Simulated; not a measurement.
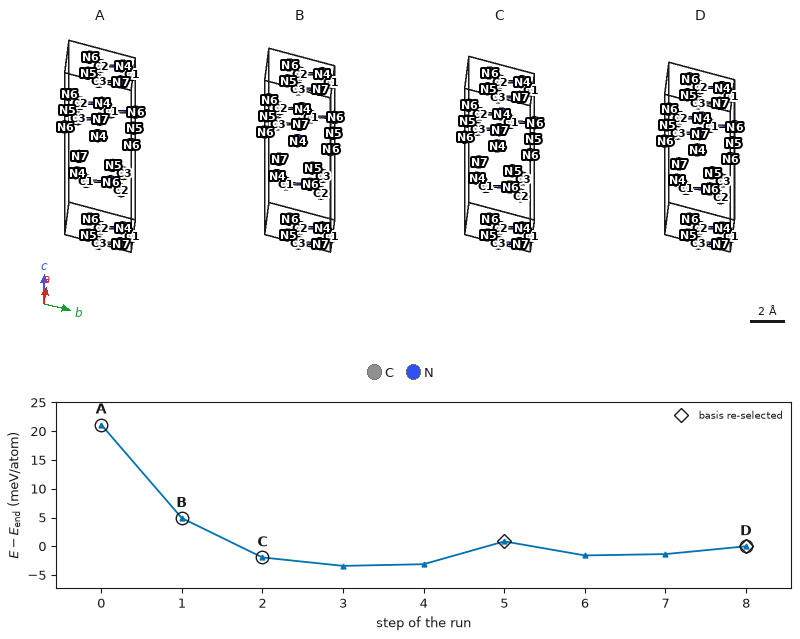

Frames of a relaxation of solid C₃N₄ (set up in R3m) (coarse preliminary run), marked on the history of the run. The picture is a ball-and-stick view of the conventional cell (3 times the calculation's cell), seen from a free direction. Lengths and directions refer to the drawn axes.

Theory: DFT LDA, scalar-relativistic, plane waves, PAW. (plane-wave cutoff 420 eV; k-point mesh 6 × 6 × 6; occupations gaussian; smearing width 0.1 eV; no spin polarisation; cell and atoms relaxed; force threshold 0.05 eV/Å; at most 80 steps)

**Describe the path.**

Over 6 accepted moves (8 points after the start) the energy falls by 21.2 meV per atom. Largest force component: 0.62 eV/Å at the start, 0.039 eV/Å at the end. The pressure goes from −8.62 to −0.13 GPa. At 2 points the geometry stayed and the basis and grid were re-selected for the new cell (energy shift of 4.0 meV per atom at most each time). The largest moves relative to the cell, 0.005 Å, are those of C1, C2 and C3. C1 goes along [1 2 0]. Largest moves by element: C 0.005 Å, N 0.002 Å. Cell: a = b 4.784 → 4.726 Å (−1.2 %), c 10.707 → 9.283 Å (−13.3 %). Volume −15.4 %. Among the contacts that change: C1–N6 1.462 → 1.439 Å, C1–N4 1.327 → 1.314 Å. The space group stays R3m (No. 160). Cost: 30 s on 2 threads of Arm Neoverse V1, on a shared host, peak memory 0.36 GiB. Energy changes below include the shifts from bases selected anew. From step 0 to 1: volume −6.4 %, energy −16.3 meV per atom. From step 1 to 2: volume −5.9 %, energy −6.8 meV per atom. From step 2 to 8: volume −4.0 %, energy +1.9 meV per atom.

| step | E − E(0), meV/atom | largest force component, eV/Å | pressure, GPa | volume, Å³/atom | note |
| --- | --- | --- | --- | --- | --- |
| 0 | 0.00 | 0.6235 | -8.62 | 10.107 |  |
| 1 | -16.25 | 0.3319 | -2.70 | 9.458 |  |
| 2 | -23.10 | 0.1107 | 0.43 | 8.904 |  |
| 3 | -24.56 | 0.0298 | 0.44 | 8.721 |  |
| 4 | -24.27 | 0.0116 | 0.05 | 8.769 |  |
| 5 | -20.31 | 0.0139 | -0.69 | 8.769 | same geometry, new basis |
| 6 | -22.75 | 0.0585 | 0.03 | 8.512 |  |
| 7 | -22.51 | 0.0381 | 0.02 | 8.549 |  |
| 8 | -21.16 | 0.0386 | -0.13 | 8.549 | same geometry, new basis |
